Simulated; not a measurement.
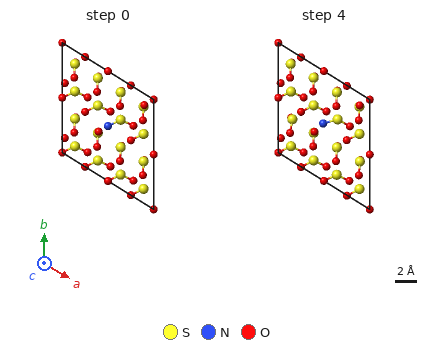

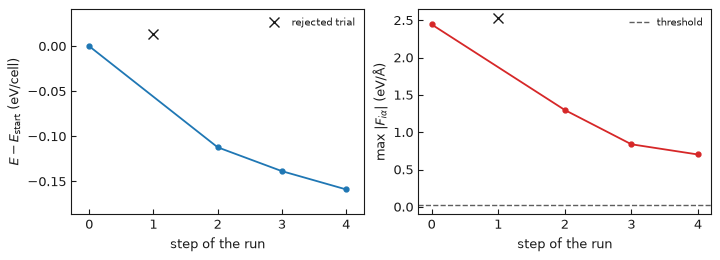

First and last geometry of a relaxation of a defect cell of composition S16NO31, with the history of the run. A ball-and-stick model of the cell of the calculation (origin shifted), seen along the c axis.

Case: N on a O site (b), charge +0, atoms relaxed at the host's cell.

All numbers below come from DFT PBE, scalar-relativistic, plane waves, PAW. (plane-wave cutoff 420 eV; k-point mesh 2 × 2 × 2; occupations gaussian; smearing width 0.01 eV; mesh shifted by (0.5, 0.5, 0.5); collinear spin; atoms relaxed in a fixed cell; force threshold 0.025 eV/Å; at most 45 steps)

> What do the curves and the structures tell?

The run was cut off at its time limit before the relaxation converged, so the last structure is only a point on the way. After 3 accepted moves (4 points after the start) the energy has fallen by 0.159 eV per cell of the calculation. Largest force component: 2.4 eV/Å at the start, 0.7 eV/Å at the end. The line search rejected the trial step at point 1 of the run, counted from 0. The N atom moves most: 0.28 Å along [−1 2 1]. By element the largest moves are N 0.28 Å, S 0.15 Å, O 0.07 Å. The lattice vectors keep their values. Some distances before and after: N–S 1.456 → 1.528 Å, O–S 1.456 → 1.485 Å. Among the angles between lasting bonds that change: N–S–O 117.6° → 121.6°.

| step | E − E(0), meV/atom | largest force component, eV/Å | note |
| --- | --- | --- | --- |
| 0 | 0.00 | 2.4438 |  |
| 1 | 0.29 | 2.5286 | rejected |
| 2 | -2.34 | 1.2978 |  |
| 3 | -2.89 | 0.8383 |  |
| 4 | -3.31 | 0.7013 |  |

Cost: the PBE relaxation behind this (48 atoms in its input) was stopped at its time limit after 7.2 min of wall time on 4 threads (processor not recorded). Launch command: `dft run input.yaml --threads 4 --pin off --max-ram 6144MiB --backend cpu --events-out ev --progress --plain --runs-dir out`. The program was a development build.
